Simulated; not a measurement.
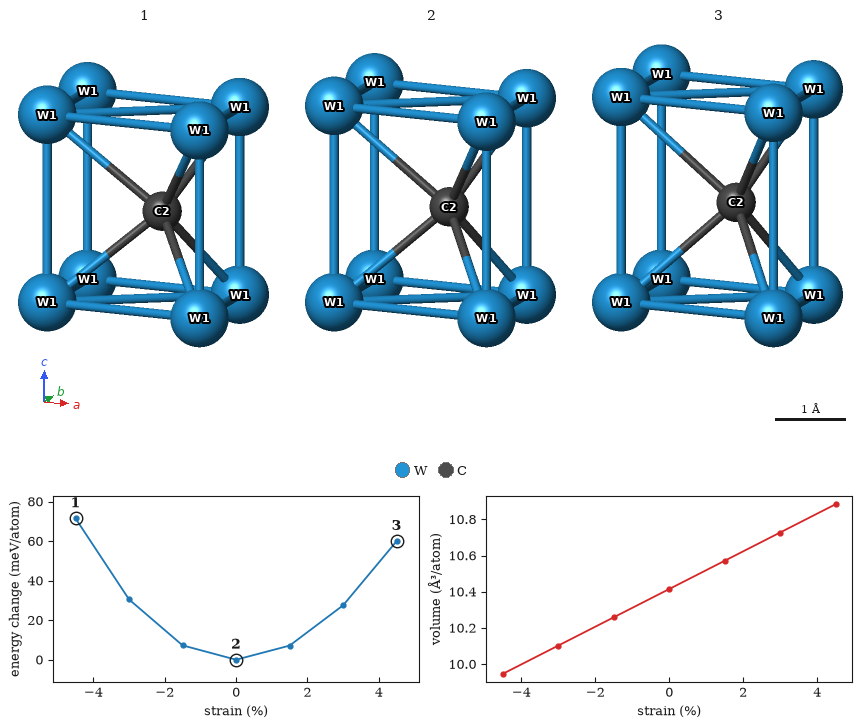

Members of a series of calculations on solid WC (set up in P-6m2), marked on the first curve. A ball-and-stick model of the cell of the calculation, seen slightly off an axis.

Method: DFT r2SCAN, scalar-relativistic, plane waves, PAW. Settings: plane-wave cutoff 500 eV; k-point mesh 24 × 24 × 18; occupations gaussian; smearing width 0.1 eV; no spin polarisation.

Q: Describe the series.

A: Strain along c alone, the other axes held, atoms relaxed. 1 (strain −4.5 %): energy change 71.5 meV/atom, volume 9.95 Å³ per atom. 2 (strain 0.0 %): energy change 0.0 meV/atom, volume 10.41 Å³ per atom. 3 (strain 4.5 %): energy change 60.0 meV/atom, volume 10.88 Å³ per atom. The rest compares 1 with 3. Cell: a = b unchanged at 2.912 Å, c 2.709 → 2.964 Å (+9.4 %). Volume +9.4 %. Near-neighbour distances before and after: W–W 2.709 → 2.964 Å, C–W 2.159 → 2.241 Å.

Timing: 7 of the runs behind this (r2SCAN single point; inputs of 2 atoms) took 52 to 85 s of wall time each (median 57 s), on one thread of Intel Xeon at 2.5 GHz (Skylake/Cascade Lake). The hosts were shared with other jobs. The program was a development build.
